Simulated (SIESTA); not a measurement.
**Energy of NiSe along an even scaling of the cell**

System: NiSe (P6₃/mmc, 4 atoms in the cell).
Method: Kohn-Sham DFT of a periodic cell, PBE, PseudoDojo 0.4 standard, converted to PSML, spin-polarised (SIESTA 5.4.2).

The 7 runs differ only in the geometry, by an even scaling of the cell at fixed fractional positions. The structure derives from an entry of the Crystallography Open Database.

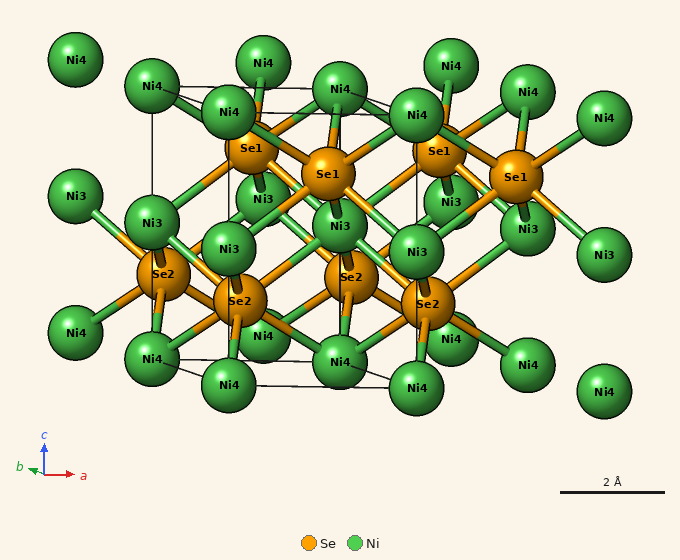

Figure 1. The structure of run 4 (ball-and-stick view of the cell of the calculation, repeated 2 × 2 × 1, seen slightly off an axis; atoms are numbered from 1 in the order of the input).

**Input file of run 4**
```
SystemName                      Sederholmite
SystemLabel                     NiSe
NumberOfSpecies                 2
NumberOfAtoms                   4
%block ChemicalSpeciesLabel
  1  34 Se
  2  28 Ni
%endblock ChemicalSpeciesLabel
%include structure.fdf

%block kgrid.MonkhorstPack
    8   0   0  0.0
    0   8   0  0.0
    0   0   5  0.0
%endblock kgrid.MonkhorstPack
XC.Functional                   GGA
XC.Authors                      PBE
PAO.BasisSize                   DZP
PAO.EnergyShift                 0.002 Ry
Mesh.Cutoff                     800 Ry
Spin                            polarized
%block DM.InitSpin
    1   0.000
    2   0.000
    3   1.000
    4   1.000
%endblock DM.InitSpin
OccupationFunction              FD
ElectronicTemperature           0.05 eV
MaxSCFIterations                200
SCF.MustConverge                false
SCF.Mixer.Method                Pulay
SCF.Mixer.Weight                0.1
SCF.Mixer.History               10
SCF.DM.Tolerance                5.0e-05
SCF.H.Tolerance                 1.0e-03 eV
WriteForces                     true
Charge.Mulliken                 end
```

**File structure.fdf of run 4**
```
LatticeConstant                 1.0 Ang
%block LatticeVectors
     3.6613000000     0.0000000000     0.0000000000
    -1.8306500000     3.1707788109     0.0000000000
     0.0000000000     0.0000000000     5.3562000000
%endblock LatticeVectors
AtomicCoordinatesFormat         Fractional
%block AtomicCoordinatesAndAtomicSpecies
     0.6666666667     0.3333333333     0.7500000000  1  Se
     0.3333333333     0.6666666667     0.2500000000  1  Se
     0.0000000000     0.0000000000     0.5000000000  2  Ni
     0.0000000000     0.0000000000     0.0000000000  2  Ni
%endblock AtomicCoordinatesAndAtomicSpecies
```

Command:
```bash
siesta < NiSe.fdf > NiSe.out 2>&1
```

Run 6 differs from it as follows:
```diff
-     3.6613000000     0.0000000000     0.0000000000
-    -1.8306500000     3.1707788109     0.0000000000
-     0.0000000000     0.0000000000     5.3562000000
+     3.7094805252     0.0000000000     0.0000000000
+    -1.8547402626     3.2125043697     0.0000000000
+     0.0000000000     0.0000000000     5.4266843987
```

**Results, with one run withheld**

```csv
run,volume per atom (Å³),"free energy per atom, from the lowest run given (meV)",pressure (GPa)
1,14.613,66.96,15.45
2,14.923,40.58,11.76
3,15.234,21.34,8.22
4,15.545,8.41,5.20
5,15.856,1.19,2.68
6,16.167,?,?
7,16.478,0.00,−2.04
```

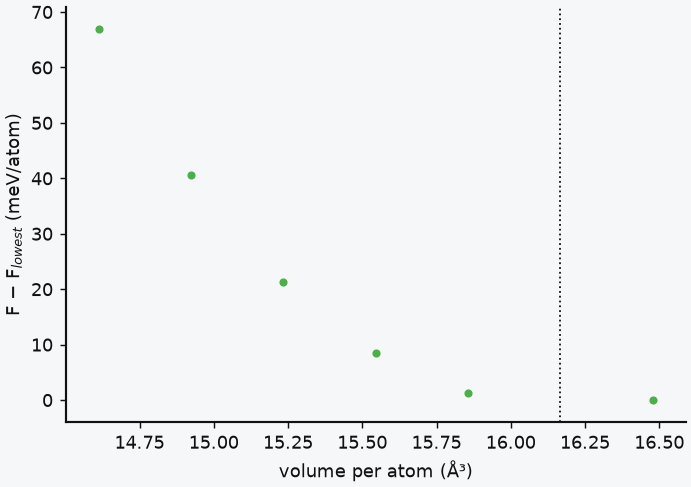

Figure 2. Free energy per atom of the runs given; the dotted line marks run 6.

What should run 6 give?

A cubic polynomial in V^(−2/3) (the Birch–Murnaghan form), fitted to the 6 runs given, misses them by at most 0.08 meV per atom. With x = V^(−2/3) − 0.16140 Å⁻², it reads F = 12.862 + 5623.2 x + 5.7343e+05 x² + 4.4831e+06 x³ (meV per atom). At run 6 it gives −1.48 meV per atom, and the run itself gives −1.69. The slope of the fit gives a pressure −dF/dV of 0.24 GPa there, and the run prints 0.30 GPa. The two needn't agree exactly: the fit is approximate, and the printed stress carries an error of its own. The fit has its minimum at 16.202 Å³ per atom, where V d²F/dV² gives 108 GPa. Cell shape and fractional positions are held, so this is the stiffness under even scaling; the relaxed bulk modulus wasn't computed.

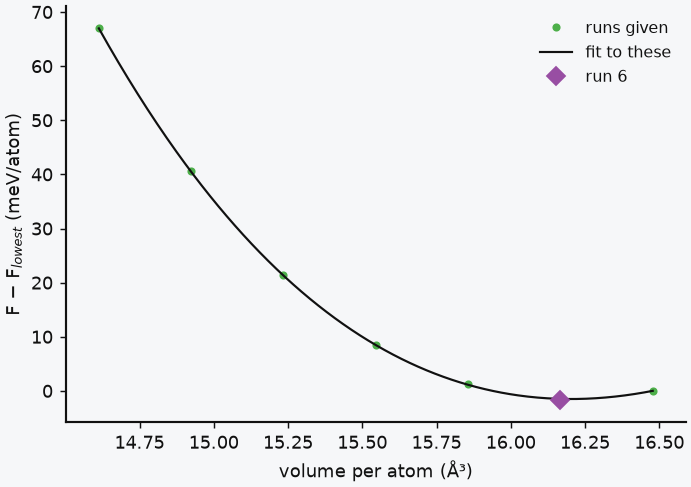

Figure 3. The fit and the withheld run.

**Some lines of the output (run 6)**
```
[...]
outcell: Cell volume (Ang**3)        :     64.6683
stepf: Fermi-Dirac step function
siesta: Etot    =    -15727.256098
siesta: FreeEng =    -15727.290211
        iscf     Eharris(eV)        E_KS(eV)     FreeEng(eV)     dDmax    Ef(eV) dHmax(eV)
siesta: E_KS(eV) =           -15728.5076
siesta: E_KS - E_eggbox =    -15728.5076
siesta: Etot    =    -15728.507647
siesta: FreeEng =    -15728.527530
siesta:         Fermi =      -4.395089
siesta: Cell volume =         64.668292 Ang**3
    Orbital volume contribution        =           3.225271 eV
```

Notes: Points of doubt noted for this run: mulliken charges of long orbitals. With a small basis of atomic orbitals these values can differ much from converged plane-wave results.

Cost: 7 timed runs behind this (PBE single point; inputs of 4 atoms) took 2.2 to 2.5 min of wall time each (median 2.3 min), on one thread of Arm Neoverse V2. Launch command of the longest: `siesta NiSe.fdf > NiSe.out 2>&1`. The hosts were shared with other jobs.
